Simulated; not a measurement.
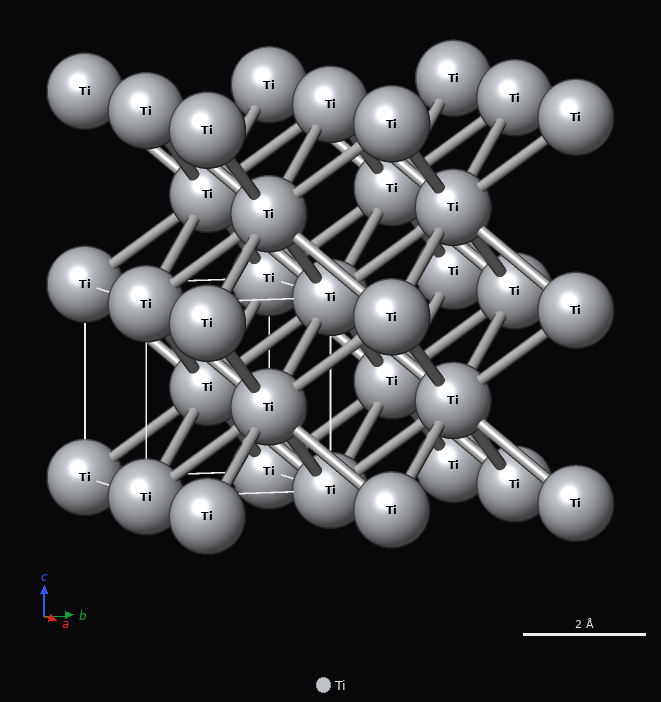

*The structure as given in the input (ball-and-stick view of the cell of the calculation, repeated 2 × 2 × 2, seen slightly off an axis). An atom can appear more than once, as a periodic image.*

Near neighbours in the periodic cell (some may lie outside the picture): Ti has 8 Ti at 2.76 Å.

# Run report: Ti, single-point calculation

The run: single-point calculation of Ti (2 atoms in the cell). Method and program: DFT r2SCAN, scalar-relativistic, plane waves, PAW, no spin polarisation.

The structure derives from an entry of the Crystallography Open Database. It belongs to a series of runs on one base structure; here: equal strain along all axes, cell held, atoms relaxed: -2.0 %.

Log:
```
Engine: dft, aarch64-unknown-linux-gnu
Pseudopotentials: kind: paw
Pseudopotential: Ti, paw, valence charge 12, recommended cutoff 500 eV (meta_gga), Ti.paw
Functional definition: r2SCAN
  parameter k0 = 0.174
  parameter k1 = 0.065
  parameter a1 = 4.9479
  exchange = r2scan_x(k0 = k0, k1 = k1, a1 = a1)
  correlation = r2scan_c
Crystal: 2 atoms, lattice volume = 32.363 Å³
Basis set: ecut = 500 eV, 799 PW (Γ), exchange–correlation on 96×96×96 points (64 copies of the dense FFT grid, shifted against one another)
Bands: 16, of which v1, the nominal top of the filled ones, is band 12 counted from 1 (11 counted from 0)
Symmetry: 96 space group operations
Space group: Im-3m (ITA 229), of the structure as read, at distance tolerance 3.2e-5 Å
k-points: 165 of 4096
Non-local potential: Ti, projectors of the file, l = 0: 3, l = 1: 2, l = 2: 3, l = 3: 1
PAW form: soft (Blöchl's): semilocal exchange-correlation on the pseudo side does not see the compensation charge
PAW frozen core: Ti, regenerated for the run's functional (the file was generated under x = pbe(κ = 0.804, μ = 0.2195149727645171), c = pbe(β = 0.06672455060314922))
PAW one-centre angular grid: Ti, 590 points (default); XC on 160 Gauss nodes
Initial density: superposition of atomic densities (neutral atoms: chi_scale 0, normalization atom), corrected by the library's trained network
Initial wavefunctions: pseudopotential atomic-orbital guess
Functional: x = r2scan, c = r2scan; τ floored in thin density (d = 2e-4 eV/Å³)
SCF iter   1: F=—  HF=-5008.372479 eV  |F-HF|=—  |Δ(HF+E_count)|=         —  Δρ=1.39e-2  dr2=5.02e-2  dr2_τ=1.81e-2  ethr=1.77e-3  ⟨swp⟩=3.6  Hψ=11330  notcnv=0
preconditioner: auto → none  [metal: Δε(μ)=0.011 eV  Ē_g=3.360 eV  σ=0.100 eV  W_gap=0.06  n_scr=6 (ndim 8)  ℏωp=18.5 eV  f_vac=0.000  D(μ)=3.82/eV (n_scr^D=56)  sad-step TF]
SCF iter   2: F=—  HF=-5008.432029 eV  |F-HF|=—  |Δ(HF+E_count)|=   5.96e-2  Δρ=4.91e-3  dr2=6.14e-3  dr2_τ=5.52e-4  ethr=2.09e-4  ⟨swp⟩=2.1  Hψ=5933  notcnv=0  defer=36
SCF iter   3: F=—  HF=-5008.432609 eV  |F-HF|=—  |Δ(HF+E_count)|=   5.80e-4  Δρ=1.31e-3  dr2=2.20e-4  dr2_τ=7.76e-5  ethr=2.56e-5  ⟨swp⟩=2.7  Hψ=4897  notcnv=0  defer=36
SCF iter   4: F=—  HF=-5008.432967 eV  |F-HF|=—  |Δ(HF+E_count)|=   3.57e-4  Δρ=4.61e-4  dr2=3.17e-5  dr2_τ=3.24e-6  ethr=9.15e-7  ⟨swp⟩=2.0  Hψ=4041  notcnv=0  defer=36
SCF iter   5: F=—  HF=-5008.433009 eV  |F-HF|=—  |Δ(HF+E_count)|=   4.27e-5  Δρ=4.79e-5  dr2=4.74e-7  dr2_τ=1.44e-8  ethr=1.32e-7  ⟨swp⟩=2.2  Hψ=4331  notcnv=0  defer=36
SCF iter   6: F=-5008.433010 eV  HF=-5008.433010 eV  |F-HF|=6.79e-9  |Δ(HF+E_count)|=   2.75e-7  Δρ=9.92e-6  dr2=2.65e-8  dr2_τ=5.38e-10  ethr=4.17e-10  ⟨swp⟩=8.1  Hψ=15977  notcnv=0
SCF 1 converged in 6 iterations: F = -5008.433010 eV  dr2 = 2.65e-8
  greatest PAW one-centre occupation: 1.000 electrons in one spin orbital (limit 2), on the Ti atom at site 1 (counted from 0), in its partial waves of l = 1
```

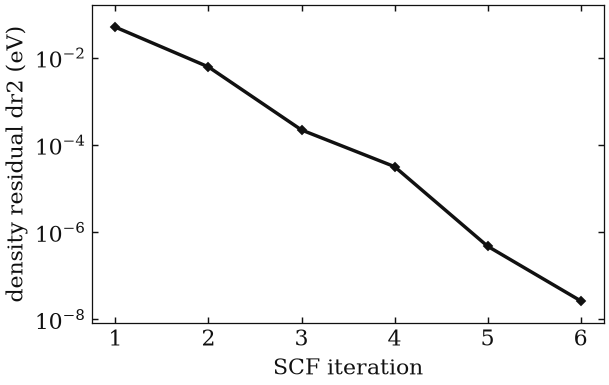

*Convergence of the self-consistent field: density residual dr2 against the SCF iteration.*

The residual falls at every step.

```
SCF converged after 6 iterations
Free energy (F): -5008.433010 eV
Harris-Foulkes:  -5008.433010 eV  (|F-HF|=6.79e-9)
Internal energy: -5008.413866 eV  (E = F + TS)
E sigma→0 (E₀):  -5008.423438 eV
Entropy (-TS):   -0.019144 eV (-9.572 meV/atom)
Fermi energy:    14.274157 eV
--- Per-component energies (eV) ---
  E_band       = -310.666691
  E_kinetic    = 549.187159
  E_local      = -1542.262178  (includes V_loc(G=0)·N_el)
  E_nonlocal   = 15.646328
  E_hartree    = 638.652321
  E_xc         = -186.701545
  E_vxc        = -267.043034  (∫ρ·V_xc dr)
  E_paw        = -2114.462051  (= ΣΔE_a)
  E_vpaw       = -361.925775  (= ΣTr[D̂ρ^β])
  E_aug_tail   = 0.000175  (compensation charges beyond the density's cutoff)
  E_vtau       = 18.419588  (kinetic-family band-sum trace: ∫τ·v_τ [+ j·A + Jᵃ·Aᵃ] dr)
  E_ewald      = -2367.967161
  E_core_change = -0.506914  (= ΣΔE_core)
  E_smearing   = -0.019144  (= −TS)
  E_closure    = -0.000000  (closes the sum)
  Σ components = -5008.433010   (vs F -5008.433010, Δ=0.00e0)
--- Forces (eV/Å), atoms counted from 1 ---
  atom   1  Ti     0.00000000     0.00000000    -0.00000000
  atom   2  Ti     0.00000000    -0.00000000     0.00000000
  max |Σ_I F_I| component: 3.99e-29 eV/Å
--- Stress (GPa, compression-positive) ---
        7.413164      -0.000000       0.000000
        0.000000       7.413164       0.000000
        0.000000       0.000000       7.413164
  P = ⅓ Tr σ = 7.4132 GPa (74.132 kbar)
--- Band table (eV; the first three rows and the last of 165) ---
  k-point 0: bands = ["-44.5007", "-44.1958", "-19.7876", "-19.7876", "-19.7876", "-19.2045", "-19.2045", "-19.2045", "7.7747", "11.7416", "11.7416", "15.4823", "15.4823", "15.4823", "17.4229", "17.4229"]
  k-point 1: bands = ["-44.4973", "-44.1982", "-19.7885", "-19.7816", "-19.7816", "-19.2171", "-19.2098", "-19.2098", "7.8497", "11.7817", "11.7843", "15.4729", "15.4729", "15.5097", "17.3521", "17.4486"]
  k-point 2: bands = ["-44.4872", "-44.2053", "-19.7906", "-19.7640", "-19.7640", "-19.2533", "-19.2253", "-19.2253", "8.0717", "11.8922", "11.9119", "15.4492", "15.4492", "15.5916", "17.1450", "17.5232"]
  k-point 164: bands = ["-44.3040", "-44.3040", "-19.6368", "-19.6368", "-19.6368", "-19.6368", "-19.6368", "-19.6368", "13.5808", "13.5808", "13.5808", "13.5808", "13.5808", "13.5808", "17.9060", "17.9060"]
```

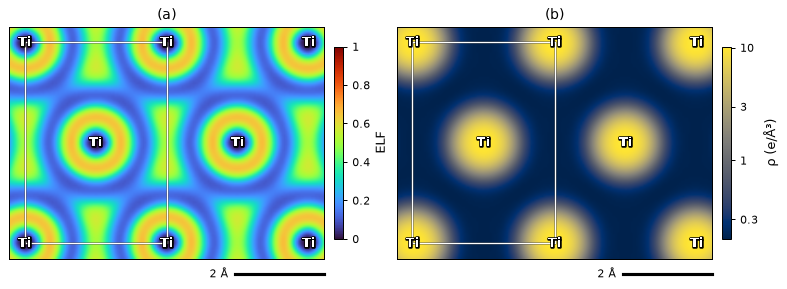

*(a) ELF; (b) valence pseudo-density on the (110) plane of the conventional cell.*

Atoms in the plane: Ti. Ti–Ti (2.76 Å): ρ is about 0.2 e/Å³ halfway; the ELF is about 0.15 at the midpoint; no localised pair between them. Away from the nuclei the density in this plane falls to 0.2 e/Å³ at its lowest. The ELF has a maximum of about 0.55 in the space between the atoms. The strong features right at Ti lie inside the PAW spheres (semicore, d or f shells) and say nothing about bonding. The fields are those of the smooth PAW valence density.

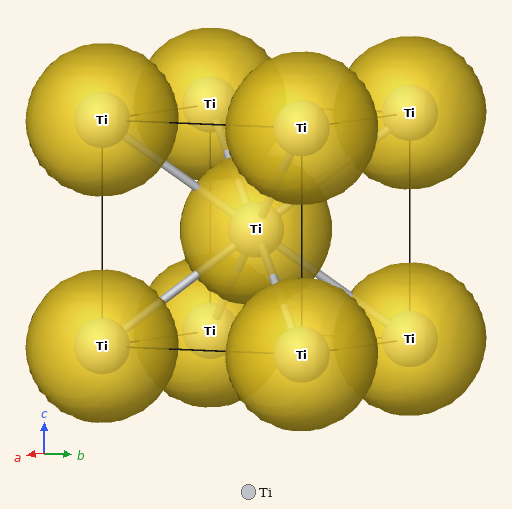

*Isosurface of the valence charge density (pseudo) at 0.3 e/Å³ (yellow), seen at an oblique angle. Sticks mark near contacts. The outline is the cell set on symmetry axes.*

At this value the density breaks into separate islands; it holds about 80 % of the electrons treated as valence (semicore included). It is pinched off along the Ti–Ti (2.76 Å) contacts. On the grid the lowest density along these lines, outside the cores, is 0.2 e/Å³ (Ti–Ti, 2.76 Å).

This output came from the following input.

The input:
```yaml
crystal:
  lattice:
    - [3.186753946, 0.0, 0.0]
    - [0.0, 3.186753946, 0.0]
    - [0.0, 0.0, 3.186753946]
  atoms:
    - { symbol: Ti, position: [0.0, 0.0, 0.0] }
    - { symbol: Ti, position: [0.5, 0.5, 0.5] }
basis:
  ecutwfc: 500
kpoints:
  mp_grid: { grid: [16, 16, 16] }
hamiltonian:
  xc: r2scan
scf:
  occupations: { method: gaussian, width: 0.1 }
output:
  forces: true
  stress: true
  eigenvalues: true
  write_density: true
  write_potential: true
  elf: true
  volumetric_format: npy
```

Command:
```bash
dft run input.yaml --threads 1 --pin off --max-ram 2560MiB --backend cpu --events-out ev --progress --plain --runs-dir out
```

Summary:

| quantity | value |
| --- | --- |
| outcome | converged |
| space group (tolerance 0.01 Å) | Im-3m (229) |
| electrons treated | 24 |
| free energy | −5008.4330 eV |
| Fermi energy | 14.274 eV |
| gap on the k-point mesh | none (metallic) |
| pressure | 7.41 GPa |
| largest force (length of the vector) | under 0.001 eV/Å |
| hardware | 1 thread of Arm Neoverse V2, 24 GiB of memory available, shared host |
| wall time | 10 s |
| peak memory | 0.39 GiB |

Remarks:

The cell is under a pressure of 7.4 GPa at this level, so it is not at its volume of zero pressure.
